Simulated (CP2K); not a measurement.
# NiTe₂: 6 runs along one coordinate

System: NiTe₂ (P-3m1, 3 atoms in the cell).
Method: Kohn-Sham DFT of a periodic cell, PBEsol, GTH-PBE with UZH-TZVP basis (short-range sets on d metals), spin-polarised (CP2K 2026.2).

The 6 runs differ only in the geometry, by an even scaling of the cell at fixed fractional positions. The structure derives from an entry of the Crystallography Open Database.

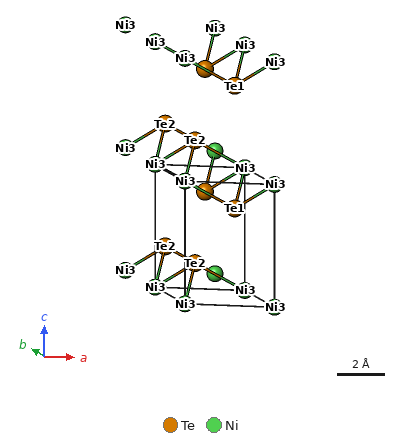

Figure 1. The structure of run 4 (ball-and-stick view of the cell of the calculation, repeated 1 × 2 × 2, seen slightly off an axis; atoms are numbered from 1 in the order of the input). An atom can appear more than once, as a periodic image.

### Input of run 4
```
&GLOBAL
  PROJECT nite2_eos
  RUN_TYPE ENERGY_FORCE
  PRINT_LEVEL LOW
&END GLOBAL
&FORCE_EVAL
  METHOD QS
  STRESS_TENSOR ANALYTICAL
  &DFT
    BASIS_SET_FILE_NAME BASIS_MOLOPT_UZH
    BASIS_SET_FILE_NAME BASIS_MOLOPT_UCL
    POTENTIAL_FILE_NAME POTENTIAL_UZH
    UKS T
    MULTIPLICITY 3
    WFN_RESTART_FILE_NAME previous-RESTART.kp
    &MGRID
      CUTOFF 600
      REL_CUTOFF 60
      NGRIDS 5
    &END MGRID
    &QS
      METHOD GPW
      EPS_DEFAULT 1.0E-10
    &END QS
    &KPOINTS
      SCHEME MONKHORST-PACK 8 8 5
      GAMMA_CENTERED T
      SYMMETRY T
      SYMMETRY_BACKEND SPGLIB
    &END KPOINTS
    &SCF
      SCF_GUESS RESTART
      EPS_SCF 1.0E-6
      MAX_SCF 150
      ADDED_MOS 15 17
      CHOLESKY OFF
      EPS_EIGVAL 1.0E-7
      &DIAGONALIZATION ON
        ALGORITHM STANDARD
      &END DIAGONALIZATION
      &MIXING ON
        METHOD PULAY_MIXING
        ALPHA 0.4
        BETA 1.5
        NBUFFER 6
      &END MIXING
      &SMEAR ON
        METHOD FERMI_DIRAC
        ELECTRONIC_TEMPERATURE 580.23
      &END SMEAR
    &END SCF
    &XC
      &XC_FUNCTIONAL
        &PBE
          PARAMETRIZATION PBESOL
        &END PBE
      &END XC_FUNCTIONAL
    &END XC
    &PRINT
      &KPOINTS ON
      &END KPOINTS
      &MULLIKEN ON
      &END MULLIKEN
      &MO ON
        ENERGIES T
        OCCUPATION_NUMBERS T
        &EACH
          QS_SCF 0
        &END EACH
        ADD_LAST NUMERIC
      &END MO
    &END PRINT
  &END DFT
  &SUBSYS
    &CELL
      A 3.8865702816 0.0000000000 0.0000000000
      B -1.9432851408 3.3658685975 0.0000000000
      C 0.0000000000 0.0000000000 5.3320804925
      PERIODIC XYZ
    &END CELL
    &COORD
      Te  1.9432851410 1.1219561991 3.9990603694
      Te  -0.0000000002 2.2439123984 1.3330201231
      Ni  0.0000000000 0.0000000000 0.0000000000
    &END COORD
    &KIND Te
      BASIS_SET TZVP-MOLOPT-PBE-GTH-q6
      POTENTIAL GTH-PBE-q6
    &END KIND
    &KIND Ni
      BASIS_SET TZVP-MOLOPT-SR-GTH-q18
      POTENTIAL GTH-PBE-q18
      POTENTIAL_FILE_NAME GTH_POTENTIALS
      MAGNETIZATION 1.0
    &END KIND
    &PRINT
      &ATOMIC_COORDINATES ON
      &END ATOMIC_COORDINATES
      &CELL ON
      &END CELL
    &END PRINT
  &END SUBSYS
  &PRINT
    &FORCES ON
    &END FORCES
    &STRESS_TENSOR ON
    &END STRESS_TENSOR
  &END PRINT
&END FORCE_EVAL
```

Command:
```bash
OMP_NUM_THREADS=1 cp2k.psmp -i nite2_eos.inp -o nite2_eos.out
```

Run 3 differs from it as follows:
```diff
-      A 3.8865702816 0.0000000000 0.0000000000
-      B -1.9432851408 3.3658685975 0.0000000000
-      C 0.0000000000 0.0000000000 5.3320804925
+      A 3.8350864675 0.0000000000 0.0000000000
+      B -1.9175432338 3.3212823066 0.0000000000
+      C 0.0000000000 0.0000000000 5.2614485932
-      Te  1.9432851410 1.1219561991 3.9990603694
-      Te  -0.0000000002 2.2439123984 1.3330201231
+      Te  1.9175432339 1.1070941021 3.9460864449
+      Te  -0.0000000002 2.2141882045 1.3153621483
```

### Results, with one run withheld

| run | volume per atom (Å³) | free energy per atom, from the lowest run given (meV) | pressure (GPa) |
| --- | --- | --- | --- |
| 1 | 21.427 | 20.01 | 5.95 |
| 2 | 21.883 | 6.41 | 3.65 |
| 3 | 22.339 | ? | ? |
| 4 | 23.251 | 0.00 | −1.83 |
| 5 | 23.707 | 7.30 | −3.27 |
| 6 | 24.163 | 18.48 | −4.56 |

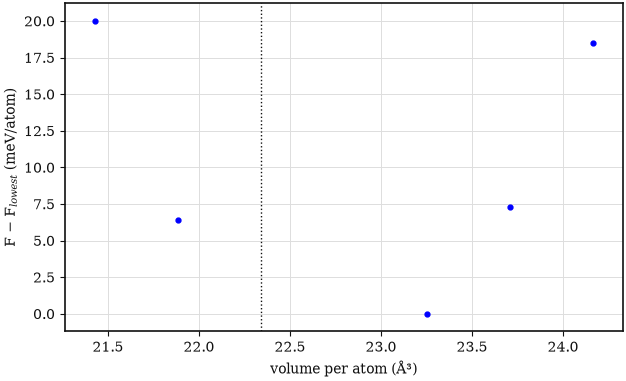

Figure 2. Free energy per atom of the runs given; the dotted line marks run 3.

Estimate the energy of run 3 from the others.

A cubic polynomial in V^(−2/3) (the Birch–Murnaghan form), fitted to the 5 runs given, misses them by under 0.01 meV per atom. With x = V^(−2/3) − 0.12420 Å⁻², it reads F = −2.8546 − 695.36 x + 8.8918e+05 x² + 2.8645e+06 x³ (meV per atom). At run 3 it gives −1.02 meV per atom, and the run itself gives −1.01. The slope of the fit gives a pressure −dF/dV of 1.61 GPa there, and the run prints 1.61 GPa. The fit has its minimum at 22.739 Å³ per atom, where V d²F/dV² gives 86.8 GPa. Cell shape and fractional positions are held, so this is the stiffness under even scaling; the relaxed bulk modulus wasn't computed and can be far lower in a crystal of layers, chains or molecules like this one.

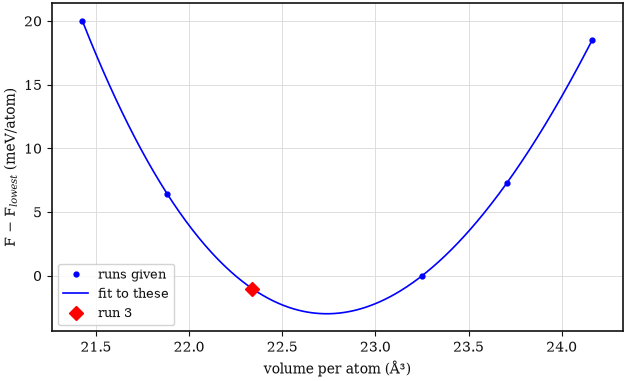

Figure 3. The fit and the withheld run.

### Some lines of the output (run 3)
```
[...]
 CELL| Volume [angstrom^3]:                                            67.017201
 CELL_REF| Volume [angstrom^3]:                                        67.017201
                        Smear method:                                FERMI_DIRAC
  Step     Update method      Time    Convergence         Total energy    Change
  Fermi energy:                                                 0.27739624023991
  Total energy:                                              -185.41503774405118
  Total energy (extrapolated to T->0):                       -185.41466672872974
 MO| E(Fermi):            0.277396 a.u.          7.548336 eV
 MO| Band gap:            0.023182 a.u.          0.630815 eV
 MO| Band gap:            0.041682 a.u.          1.134235 eV
```

Time and hardware: 6 timed runs behind this (PBEsol single point; inputs of 3 atoms) took 29 to 35 s of wall time each (median 30 s), on one thread of Arm Neoverse V2. The hosts were shared, so the times are rough.
